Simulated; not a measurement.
# A series of single points on NbSiAs

System: NbSiAs (P4/nmm, 6 atoms in the cell).
Method: Kohn-Sham DFT of a periodic cell, PBE, built-in PAW, no spin polarisation.

The 5 runs differ only in the geometry, by an even scaling of the cell at fixed fractional positions. The structure derives from an entry of the Crystallography Open Database.

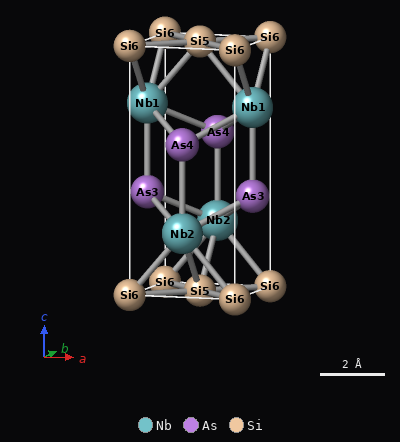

Figure 1. The structure of run 3 (ball-and-stick view of the cell of the calculation, seen slightly off an axis; atoms are numbered from 1 in the order of the input).

### Input of run 3
```yaml
crystal:
  lattice:
    - [3.4908, 0.0, 0.0]
    - [0.0, 3.4908, 0.0]
    - [0.0, 0.0, 7.8992]
  atoms:
    - { symbol: Nb, position: [0.0, 0.5, 0.7442] }
    - { symbol: Nb, position: [0.5, 0.0, 0.2558] }
    - { symbol: As, position: [0.0, 0.5, 0.3883] }
    - { symbol: As, position: [0.5, 0.0, 0.6117] }
    - { symbol: Si, position: [0.5, 0.5, 0.0] }
    - { symbol: Si, position: [0.0, 0.0, 0.0] }
hamiltonian:
  xc: pbe
  pseudopotentials: { kind: paw }
kpoints:
  mp_grid: { grid: [8, 8, 4] }
scf:
  occupations: { method: fermi_dirac, width: 0.05 }
output:
  forces: true
  stress: true
  eigenvalues: true
```

Command:
```bash
dft run input.yaml --threads 2 --pin off --max-ram 5120MiB --backend cpu --events-out ev --progress --plain --runs-dir out
```

Run 4 differs from it as follows:
```diff
-    - [3.4908, 0.0, 0.0]
-    - [0.0, 3.4908, 0.0]
-    - [0.0, 0.0, 7.8992]
+    - [3.5367368469, 0.0, 0.0]
+    - [0.0, 3.5367368469, 0.0]
+    - [0.0, 0.0, 8.0031487627]
```

### Results, with one run withheld

```csv
run,volume per atom (Å³),"free energy per atom, from the lowest run given (meV)",pressure (GPa)
1,15.080,50.98,14.71
2,15.401,25.96,10.34
3,16.043,0.00,2.89
4,16.685,?,?
5,17.005,9.78,−5.69
```

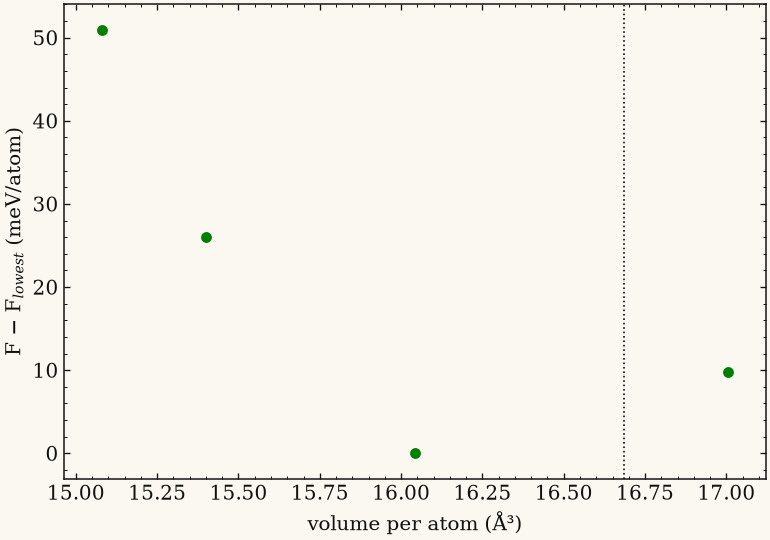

Figure 2. Free energy per atom of the runs given; the dotted line marks run 4.

What should run 4 give?

A quadratic polynomial in V^(−2/3) (the Birch–Murnaghan form), fitted to the 4 runs given, misses them by at most 0.06 meV per atom. With x = V^(−2/3) − 0.15845 Å⁻², it reads F = 4.5707 + 4630.8 x + 7.4057e+05 x² (meV per atom). At run 4 it gives 0.83 meV per atom, and the run itself gives 0.91. The slope of the fit gives a pressure −dF/dV of −3.16 GPa there, and the run prints −3.13 GPa. The fit has its minimum at 16.336 Å³ per atom, where V d²F/dV² gives 156 GPa. Cell shape and fractional positions are held, so this is the stiffness under even scaling; the relaxed bulk modulus wasn't computed.

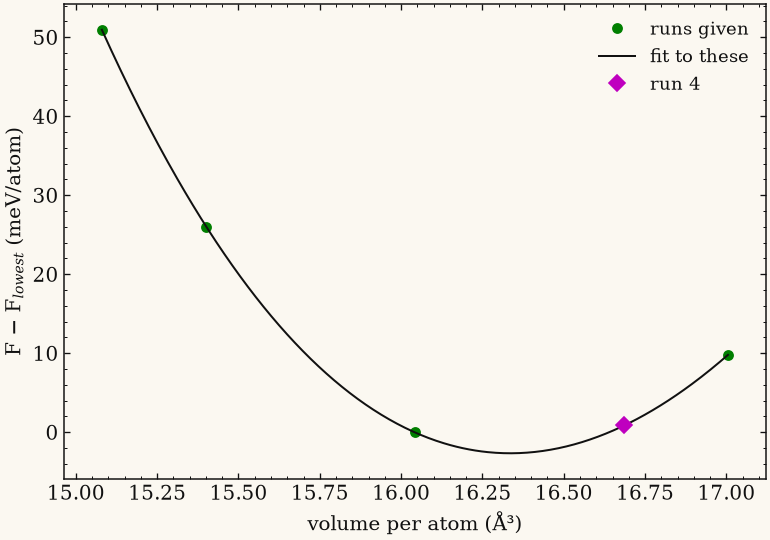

Figure 3. The fit and the withheld run.

### Output, shortened to warnings, some set-up lines, iterations and results (run 4)
```
Basis set: ecut = 420 eV, 1951 PW (Γ), exchange–correlation on 48×48×108 points (8 copies of the dense FFT grid, shifted against one another)
Symmetry: 16 space group operations
k-points: 45 of 256
Initial density: superposition of atomic densities (neutral atoms: chi_scale 0, normalization atom), corrected by the library's trained network
[...]
SCF iter   1: F=—  HF=-20092.043332 eV  |F-HF|=—  |Δ(HF+E_count)|=         —  Δρ=4.15e-3  dr2=9.03e-3  ethr=1.77e-3  ⟨swp⟩=6.5  Hψ=7385  notcnv=0
SCF iter   2: F=—  HF=-20092.046981 eV  |F-HF|=—  |Δ(HF+E_count)|=   3.65e-3  Δρ=2.30e-3  dr2=1.92e-3  ethr=1.41e-5  ⟨swp⟩=1.5  Hψ=2149  notcnv=0
SCF iter   3: F=—  HF=-20092.049107 eV  |F-HF|=—  |Δ(HF+E_count)|=   2.13e-3  Δρ=4.23e-4  dr2=1.47e-4  ethr=3.00e-6  ⟨swp⟩=2.0  Hψ=2307  notcnv=0
SCF iter   4: F=—  HF=-20092.049175 eV  |F-HF|=—  |Δ(HF+E_count)|=   6.73e-5  Δρ=7.90e-5  dr2=1.14e-5  ethr=2.29e-7  ⟨swp⟩=2.7  Hψ=2864  notcnv=0
SCF iter   5: F=—  HF=-20092.049300 eV  |F-HF|=—  |Δ(HF+E_count)|=   1.26e-4  Δρ=2.51e-5  dr2=1.86e-6  ethr=1.79e-8  ⟨swp⟩=2.0  Hψ=3047  notcnv=0
SCF iter   6: F=-20092.049300 eV  HF=-20092.049300 eV  |F-HF|=8.51e-9  |Δ(HF+E_count)|=   3.79e-7  Δρ=9.91e-6  dr2=9.43e-8  ethr=1.56e-10  ⟨swp⟩=6.3  Hψ=7528  notcnv=0
SCF 1 converged in 6 iterations: F = -20092.049300 eV  dr2 = 9.43e-8
SCF converged after 6 iterations
Free energy (F): -20092.049300 eV
Harris-Foulkes:  -20092.049300 eV  (|F-HF|=8.51e-9)
Internal energy: -20092.035791 eV  (E = F + TS)
E sigma→0 (E₀):  -20092.042546 eV
Entropy (-TS):   -0.013508 eV (-2.251 meV/atom)
Fermi energy:    14.444251 eV
--- Per-component energies (eV) ---
  E_band       = -524.870454
  E_kinetic    = 1078.709934
  E_local      = -5847.057787  (includes V_loc(G=0)·N_el)
  E_nonlocal   = -1050.909139
  E_hartree    = 2866.806676
  E_xc         = -622.881885
  E_vxc        = -682.321467  (∫ρ·V_xc dr)
  E_paw        = -10843.414743  (= ΣΔE_a)
  E_vpaw       = 243.100128  (= ΣTr[D̂ρ^β])
  E_aug_tail   = 0.000045  (compensation charges beyond the density's cutoff)
  E_ewald      = -5673.288892
  E_smearing   = -0.013508  (= −TS)
  E_closure    = 0.000000  (closes the sum)
  Σ components = -20092.049300   (vs F -20092.049300, Δ=0.00e0)
--- Forces (eV/Å), atoms counted from 1 ---
  atom   1  Nb    -0.00000000     0.00000000     0.37134128
  atom   2  Nb     0.00000000     0.00000000    -0.37134128
  atom   3  As    -0.00000000     0.00000000    -0.02137935
  atom   4  As     0.00000000     0.00000000     0.02137935
  atom   5  Si    -0.00000000     0.00000000    -0.00000000
  atom   6  Si     0.00000000     0.00000000     0.00000000
  max |Σ_I F_I| component: 5.20e-17 eV/Å
--- Stress (GPa, compression-positive) ---
       -3.059573      -0.000000       0.000000
       -0.000000      -3.059573       0.000000
        0.000000       0.000000      -3.266138
  P = ⅓ Tr σ = -3.1284 GPa (-31.284 kbar)
```

Time and hardware: 5 timed runs behind this (PBE single point; inputs of 6 atoms) took 5.8 to 8.4 s of wall time each (median 7.1 s), on 2 threads of Intel Xeon at 2.7 GHz. The hosts were shared, and the program was a development build.
